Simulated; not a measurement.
**Run report: LiNbO$_{3}$, geometry relaxation (part 2 of 2)**

The same run, continued: LiNbO$_{3}$ (R-3c, 10 atoms in the cell); DFT r2SCAN, scalar-relativistic, plane waves, PAW, no spin polarisation; cutoff 500 eV, 6×6×6 k-mesh, Gaussian smearing of 0.02 eV. The structure derives from an entry of the Crystallography Open Database.

Geometry of the input (Å; fractional positions):
```
2.5689  1.4832  4.4996
-2.5689  1.4832  4.4996
0.0000  -2.9663  4.4996
Li 0.2500  0.2500  0.2500
Li 0.7500  0.7500  0.7500
Nb 0.0000  0.0000  0.0000
Nb 0.5000  0.5000  0.5000
O  0.1243  0.3756  0.7500
O  0.7500  0.1243  0.3756
O  0.3756  0.7500  0.1243
O  0.2500  0.8756  0.6243
O  0.8757  0.6243  0.2500
O  0.6243  0.2500  0.8757
```

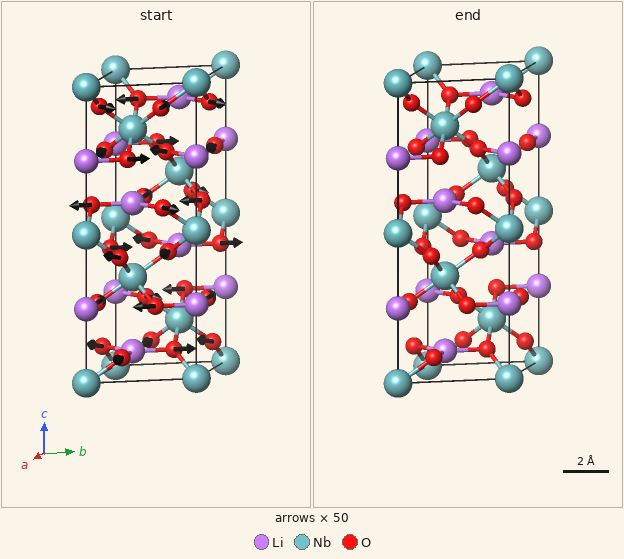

Before (left) and after (right) the relaxation, at one scale (ball-and-stick view of the cell 3 times as large as that of the calculation, set on its symmetry axes, seen slightly off an axis). The black arrows give the displacements (without the part carried along by the change of the cell), magnified 50 times. After 4 geometry steps the energy has fallen by 5.7 meV per atom. Largest force component: 0.058 eV/Å at the start, 0.0022 eV/Å at the end. The pressure goes from 5.99 to −0.02 GPa. The largest moves relative to the cell, 0.021 Å, are those of O5, O6, O7, O8, O9 and O10. Nb and Li stay in place. Cell: a = b 5.138 → 5.185 Å (+0.9 %), c 13.499 → 13.688 Å (+1.4 %). Volume +3.3 %. Distances before and after: Li1–O10 1.923 → 1.962 Å, Nb3–O10 1.970 → 1.985 Å. The space group stays R-3c (No. 167). A last SCF at the same geometry on a re-selected plane-wave basis shifts the energy by −0.2 meV per atom. (Atoms are counted from 1 in the order of the input.)

```
basis re-selected at this cell: Δ(F+E_penalty+E_count) = -1.716e-3 eV, ΔP = -0.013 GPa vs the last step (what re-selecting the basis moved, of the pressure what is left beyond the Pulay correction that the steps carried, after the strain that the cell walked since its last selection, with what the two solves' SCF thresholds leave and, on support functions, any second-order correction that the steps lacked; it is no measure of the basis error at this ecutwfc). This SCF's stress stands 2.64e-2 GPa from its target on what of the cell is left free (relax.cell.stress_tol is 5.00e-2 GPa) and its largest allowed force component is 2.19e-3 eV/Å (relax.f_tol is 5.00e-3 eV/Å): within both
SCF converged after 6 iterations
Free energy (F): -12961.069110 eV
Harris-Foulkes:  -12961.069110 eV  (|F-HF|=3.64e-12)
Internal energy: -12961.069110 eV  (E = F + TS)
E sigma→0 (E₀):  -12961.069110 eV
Fermi energy:    8.552049 eV
--- Per-component energies (eV) ---
  E_band       = -583.185316
  E_kinetic    = 1890.493415
  E_local      = -4271.477285  (includes V_loc(G=0)·N_el)
  E_nonlocal   = 442.998183
  E_hartree    = 1444.149064
  E_xc         = -804.062949
  E_vxc        = -1141.877293  (∫ρ·V_xc dr)
  E_paw        = -7179.758969  (= ΣΔE_a)
  E_vpaw       = -464.133849  (= ΣTr[D̂ρ^β])
  E_aug_tail   = 0.006148  (compensation charges beyond the density's cutoff)
  E_vtau       = 72.507296  (kinetic-family band-sum trace: ∫τ·v_τ [+ j·A + Jᵃ·Aᵃ] dr)
  E_ewald      = -4482.840209
  E_core_change = -0.576507  (= ΣΔE_core)
  E_smearing   = -0.000000  (= −TS)
  E_closure    = 0.000000  (closes the sum)
  Σ components = -12961.069110   (vs F -12961.069110, Δ=0.00e0)
--- Forces (eV/Å), atoms counted from 1 ---
  atom   1  Li     0.00000000    -0.00000000    -0.00000000
  atom   2  Li    -0.00000000     0.00000000     0.00000000
  atom   3  Nb    -0.00000000     0.00000000     0.00000000
  atom   4  Nb    -0.00000000     0.00000000     0.00000000
  atom   5  O      0.00218638    -0.00000000    -0.00000000
  atom   6  O     -0.00109319     0.00189346     0.00000000
  atom   7  O     -0.00109319    -0.00189346    -0.00000000
  atom   8  O      0.00109319    -0.00189346    -0.00000000
  atom   9  O     -0.00218638     0.00000000     0.00000000
  atom  10  O      0.00109319     0.00189346     0.00000000
  max |Σ_I F_I| component: 6.51e-19 eV/Å
--- Stress (GPa, compression-positive) ---
       -0.026354      -0.000000      -0.000000
       -0.000000      -0.026354       0.000000
       -0.000000       0.000000      -0.000808
  P = ⅓ Tr σ = -0.0178 GPa (-0.178 kbar)
--- Band table (eV; the first three rows and the last of 32) ---
  k-point 0: bands = ["-49.0940", "-49.0771", "-36.8970", "-36.8950", "-24.6047", "-24.6047", "-24.5903", "-24.4096", "-24.4096", "-24.3709", "-11.0120", "-10.5226", "-10.5226", "-9.2188", "-9.2146", "-9.2146", "2.0011", "2.0011", "2.4540", "2.5885", "2.5885", "3.6049", "4.7738", "4.7738", "5.3741", "5.6751", "6.2913", "6.5739", "6.5739", "6.7867", "6.7867", "6.8492", "6.8492", "7.0010", "10.0904", "10.0904", "10.2455", "12.1929", "12.1929", "13.1861", "14.9555", "15.0394", "15.0394", "18.6650"]
  k-point 1: bands = ["-49.0929", "-49.0782", "-36.8968", "-36.8951", "-24.5929", "-24.5923", "-24.5762", "-24.4239", "-24.4234", "-24.3862", "-10.9019", "-10.4482", "-10.4444", "-9.3431", "-9.3156", "-9.3145", "2.2053", "2.2285", "2.6314", "2.7091", "2.7280", "3.6090", "4.5899", "4.7186", "5.1183", "5.5611", "6.0532", "6.2155", "6.4013", "6.6203", "6.6902", "6.7633", "6.9197", "6.9975", "10.3486", "10.4143", "10.5426", "12.3018", "12.3077", "12.9749", "14.9831", "15.0872", "15.3270", "18.2693"]
  k-point 2: bands = ["-49.0897", "-49.0813", "-36.8965", "-36.8955", "-24.5597", "-24.5579", "-24.5372", "-24.4621", "-24.4604", "-24.4275", "-10.5966", "-10.2449", "-10.2265", "-9.6810", "-9.5714", "-9.5704", "2.7450", "2.7603", "3.0321", "3.1254", "3.2278", "3.6762", "4.1484", "4.4177", "4.4573", "5.0973", "5.2347", "5.3460", "6.3151", "6.6324", "6.6817", "6.7023", "6.9320", "6.9399", "10.9767", "11.0276", "11.2000", "12.2328", "12.2521", "12.4662", "15.2522", "15.5103", "16.1439", "17.4711"]
  k-point 31: bands = ["-49.0855", "-49.0855", "-36.8960", "-36.8960", "-24.5092", "-24.5092", "-24.5092", "-24.5092", "-24.4848", "-24.4848", "-10.1707", "-10.1707", "-9.9078", "-9.9078", "-9.9078", "-9.9078", "3.2802", "3.2802", "3.2802", "3.2802", "3.8061", "3.8061", "4.1551", "4.1551", "4.1551", "4.1551", "4.6552", "4.6552", "6.4492", "6.4492", "6.7516", "6.7516", "6.7516", "6.7516", "11.7085", "11.7085", "11.9836", "11.9836", "11.9836", "11.9836", "16.3170", "16.3170", "16.3170", "16.3170"]
--- Relaxed structure (5 steps of the walk, 5 accepted, 1 SCFs on fresh bases) ---
  F+E_penalty+E_count = -12961.06911008 eV   max|allowed force component| = 2.186e-3 eV/Å   (the final SCF, on the basis selected at the relaxed cell)
  cell:  # Å, volume = 106.2254 Å³
    - [2.5924544640916594, 1.4967542827051667, 4.56263039282289]
    - [-2.5924544640916594, 1.4967542827051667, 4.56263039282289]
    - [-2.068665333922729e-33, -2.993508565410334, 4.56263039282289]
  atoms:
    - { symbol: Li, position: [0.25000000000000006, 0.25000000000000006, 0.25] }
    - { symbol: Li, position: [0.7500000000000001, 0.7500000000000001, 0.7499999999999999] }
    - { symbol: Nb, position: [-3.6678602642555483e-20, 5.617221986844874e-20, -1.9493617225893178e-20] }
    - { symbol: Nb, position: [0.5000000000000001, 0.5000000000000001, 0.5] }
    - { symbol: O, position: [0.1284375214938248, 0.37156247850617524, 0.75] }
    - { symbol: O, position: [0.7500000000000001, 0.1284375214938248, 0.3715624785061751] }
    - { symbol: O, position: [0.37156247850617524, 0.75, 0.12843752149382476] }
    - { symbol: O, position: [0.2500000000000001, 0.8715624785061754, 0.6284375214938247] }
    - { symbol: O, position: [0.8715624785061755, 0.6284375214938249, 0.2499999999999999] }
    - { symbol: O, position: [0.6284375214938248, 0.2500000000000001, 0.8715624785061753] }
```

### Trajectory as extended XYZ (Å, eV, eV/Å), 6 frames, from step=1 to step=6
```
10
Lattice="2.5689 1.4832 4.4996 -2.5689 1.4832 4.4996 0.0000 -2.9663 4.4996" Properties=species:S:1:pos:R:3:forces:R:3 step=1 energy=-12961.01073 pressure_GPa=5.99
Li    0.0000    0.0000    3.3747    0.0000   0.0000   0.0000
Li    0.0000    0.0000   10.1240    0.0000   0.0000   0.0000
Nb    0.0000    0.0000    0.0000    0.0000   0.0000   0.0000
Nb    0.0000    0.0000    6.7493    0.0000   0.0000   0.0000
O    -0.6456   -1.4832    5.6245   -0.0583   0.0000   0.0000
O     1.6072    0.1825    5.6245    0.0291  -0.0505   0.0000
O    -0.9617    1.3007    5.6245    0.0291   0.0505   0.0000
O    -1.6072   -0.1825    7.8742   -0.0291   0.0505   0.0000
O     0.6456    1.4832    7.8742    0.0583   0.0000   0.0000
O     0.9617   -1.3007    7.8742   -0.0291  -0.0505   0.0000
10
Lattice="2.5770 1.4878 4.5978 -2.5770 1.4878 4.5978 0.0000 -2.9757 4.5978" Properties=species:S:1:pos:R:3:forces:R:3 step=2 energy=-12961.05783 pressure_GPa=0.04
Li    0.0000    0.0000    3.4483    0.0000   0.0000   0.0000
Li    0.0000    0.0000   10.3450    0.0000   0.0000   0.0000
Nb    0.0000    0.0000    0.0000    0.0000   0.0000   0.0000
Nb    0.0000    0.0000    6.8967    0.0000   0.0000   0.0000
O    -0.6408   -1.4878    5.7472    0.0793   0.0000   0.0000
O     1.6089    0.1890    5.7472   -0.0396   0.0687   0.0000
O    -0.9681    1.2989    5.7472   -0.0396  -0.0687   0.0000
O    -1.6089   -0.1890    8.0461    0.0396  -0.0687   0.0000
O     0.6408    1.4878    8.0461   -0.0793   0.0000   0.0000
O     0.9681   -1.2989    8.0461    0.0396   0.0687   0.0000
10
Lattice="2.5866 1.4934 4.5669 -2.5866 1.4934 4.5669 0.0000 -2.9868 4.5669" Properties=species:S:1:pos:R:3:forces:R:3 step=3 energy=-12961.06466 pressure_GPa=-0.04
Li    0.0000    0.0000    3.4252    0.0000   0.0000   0.0000
Li    0.0000    0.0000   10.2756    0.0000   0.0000   0.0000
Nb    0.0000    0.0000    0.0000    0.0000   0.0000   0.0000
Nb    0.0000    0.0000    6.8504    0.0000   0.0000   0.0000
O    -0.6407   -1.4934    5.7087    0.0771   0.0000   0.0000
O     1.6137    0.1918    5.7087   -0.0385   0.0668   0.0000
O    -0.9730    1.3016    5.7087   -0.0385  -0.0668   0.0000
O    -1.6137   -0.1918    7.9921    0.0385  -0.0668   0.0000
O     0.6407    1.4934    7.9921   -0.0771   0.0000   0.0000
O     0.9730   -1.3016    7.9921    0.0385   0.0668   0.0000
10
Lattice="2.5911 1.4960 4.5608 -2.5911 1.4960 4.5608 0.0000 -2.9919 4.5608" Properties=species:S:1:pos:R:3:forces:R:3 step=4 energy=-12961.06697 pressure_GPa=-0.03
Li    0.0000    0.0000    3.4206    0.0000   0.0000   0.0000
Li    0.0000    0.0000   10.2618    0.0000   0.0000   0.0000
Nb    0.0000    0.0000    0.0000    0.0000   0.0000   0.0000
Nb    0.0000    0.0000    6.8412    0.0000   0.0000   0.0000
O    -0.6348   -1.4960    5.7010    0.0343   0.0000   0.0000
O     1.6130    0.1982    5.7010   -0.0171   0.0297   0.0000
O    -0.9781    1.2978    5.7010   -0.0171  -0.0297   0.0000
O    -1.6130   -0.1982    7.9814    0.0171  -0.0297   0.0000
O     0.6348    1.4960    7.9814   -0.0343   0.0000   0.0000
O     0.9781   -1.2978    7.9814    0.0171   0.0297   0.0000
10
Lattice="2.5925 1.4968 4.5626 -2.5925 1.4968 4.5626 0.0000 -2.9935 4.5626" Properties=species:S:1:pos:R:3:forces:R:3 step=5 energy=-12961.06739 pressure_GPa=-0.00
Li    0.0000    0.0000    3.4220    0.0000   0.0000   0.0000
Li    0.0000    0.0000   10.2659    0.0000   0.0000   0.0000
Nb    0.0000    0.0000    0.0000    0.0000   0.0000   0.0000
Nb    0.0000    0.0000    6.8439    0.0000   0.0000   0.0000
O    -0.6303   -1.4968    5.7033    0.0022   0.0000   0.0000
O     1.6114    0.2025    5.7033   -0.0011   0.0019   0.0000
O    -0.9811    1.2942    5.7033   -0.0011  -0.0019   0.0000
O    -1.6114   -0.2025    7.9846    0.0011  -0.0019   0.0000
O     0.6303    1.4968    7.9846   -0.0022   0.0000   0.0000
O     0.9811   -1.2942    7.9846    0.0011   0.0019   0.0000
10
Lattice="2.5925 1.4968 4.5626 -2.5925 1.4968 4.5626 0.0000 -2.9935 4.5626" Properties=species:S:1:pos:R:3:forces:R:3 step=6 energy=-12961.06911 pressure_GPa=-0.02
Li    0.0000    0.0000    3.4220    0.0000   0.0000   0.0000
Li    0.0000    0.0000   10.2659    0.0000   0.0000   0.0000
Nb    0.0000    0.0000    0.0000    0.0000   0.0000   0.0000
Nb    0.0000    0.0000    6.8439    0.0000   0.0000   0.0000
O    -0.6303   -1.4968    5.7033    0.0022   0.0000   0.0000
O     1.6114    0.2025    5.7033   -0.0011   0.0019   0.0000
O    -0.9811    1.2942    5.7033   -0.0011  -0.0019   0.0000
O    -1.6114   -0.2025    7.9846    0.0011  -0.0019   0.0000
O     0.6303    1.4968    7.9846   -0.0022   0.0000   0.0000
O     0.9811   -1.2942    7.9846    0.0011   0.0019   0.0000
```

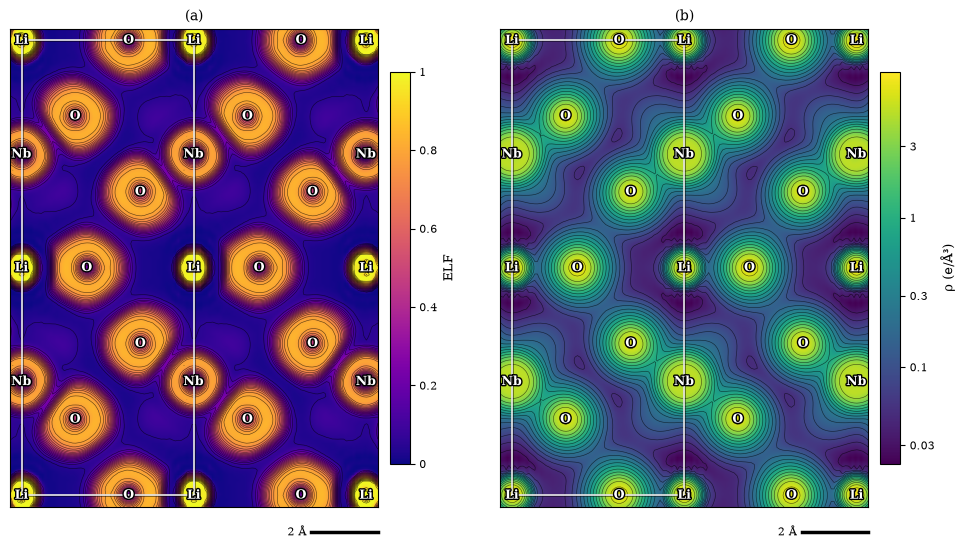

(a) electron localisation function; (b) valence charge density (pseudo) on the (010) plane of the conventional cell. The plane passes through Li, Nb and O nuclei. Li–O (1.96 Å): ρ at the midpoint is about 0.36 e/Å³; the ELF is about 0.60 at the midpoint. Nb–O (1.98 Å): ρ at the midpoint is about 0.89 e/Å³; the ELF peaks at about 0.80 in the valence shell of O, 0.6 Å from its nucleus, and drops to about 0.25 between the two atoms. Away from the nuclei the density in this plane falls to 0.02 e/Å³ at its lowest. The strong features right at Li and Nb lie inside the PAW spheres (semicore, d or f shells) and say nothing about bonding. Core electrons are frozen (PAW), so the fields are smoothed inside the atomic spheres.

Run time: a run of the r2SCAN cell relaxation behind this (10 atoms in its input) took 59 s on 2 threads of Intel Xeon Platinum 8259CL (Skylake/Cascade Lake), with a peak memory of 0.82 GiB. Launch command: `dft run input.yaml --threads 2 --pin off --max-ram 5120MiB --backend cpu --events-out ev --progress --plain --runs-dir out`. The host was shared, so the time is rough. The program was a development build.
